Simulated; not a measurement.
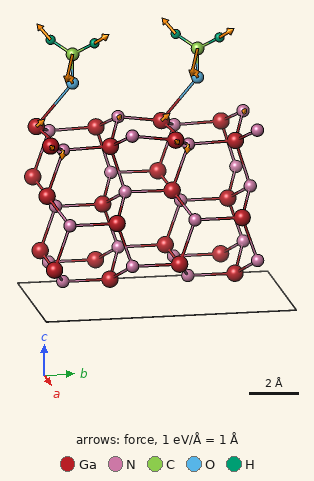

Starting geometry of a slab of composition Ga₁₂H₂CN₁₂O (cut from the P6_3mc phase) with the computed forces as orange arrows. The picture is a ball-and-stick view of the 1 × 2 repeat of the cell, outlined in the plane, without the vacuum (origin shifted), seen slightly off an axis.

Case: 1 CH2O a cell, upright, over a hollow N-Ga-N site. The slab is the (1 0 0) face of GaN with CH2O on it. 12 atoms are held fixed.

Computed with DFT PBE+D3(BJ), scalar-relativistic, plane waves, PAW. (plane-wave cutoff 420 eV; k-point mesh 3 × 3 × 1; occupations gaussian; smearing width 0.05 eV; no spin polarisation; dipole correction; atoms relaxed in a fixed cell; force threshold 0.04 eV/Å; at most 100 steps)

Question: What follows when this structure is relaxed?

Answer: It isn't relaxed: the largest force vector, on the C atom, is 1.30 eV/Å. The final displacements have little in common with the starting forces (cosine between the two patterns −0.03). Over 31 accepted moves (35 points after the start) the energy falls by 0.575 eV per cell of the calculation. Largest force component left free by the constraints: 1.3 eV/Å at the start, 0.031 eV/Å at the end. The line search rejected the trial steps at points 2, 10, 23, 31 of the run, counted from 0. The largest move is that of an H atom, 3.45 Å within the plane. By element the largest moves are H 3.45 Å, C 2.38 Å, O 1.37 Å, Ga 0.09 Å, N 0.02 Å. The lattice vectors keep their values. Among the contacts that change: Ga–O 2.429 → 2.247 Å, Ga–N 1.825 → 1.853 Å, C–H 1.084 → 1.109 Å, Ga–N 1.898 → 1.917 Å. Bond angles that change, for instance: Ga–N–Ga 99.5° → 102.6°, Ga–N–Ga 99.5° → 102.2°, N–Ga–N 118.5° → 116.4°.

Limits of the set-up: the periodic images lie only 5.2 Å apart, so the values are limited by the cell's size.

Time and hardware: the PBE+D3(BJ) relaxation behind this (28 atoms in its input) needed 8 min of wall time on 4 threads of Intel Xeon 6975P-C (Granite Rapids), with a peak memory of 2.8 GiB. Launch command: `dft run input.yaml --threads 4 --pin off --max-ram 10240MiB --backend cpu --events-out ev --progress --plain --runs-dir out`. The host was shared, so the time is rough. The program was a development build.
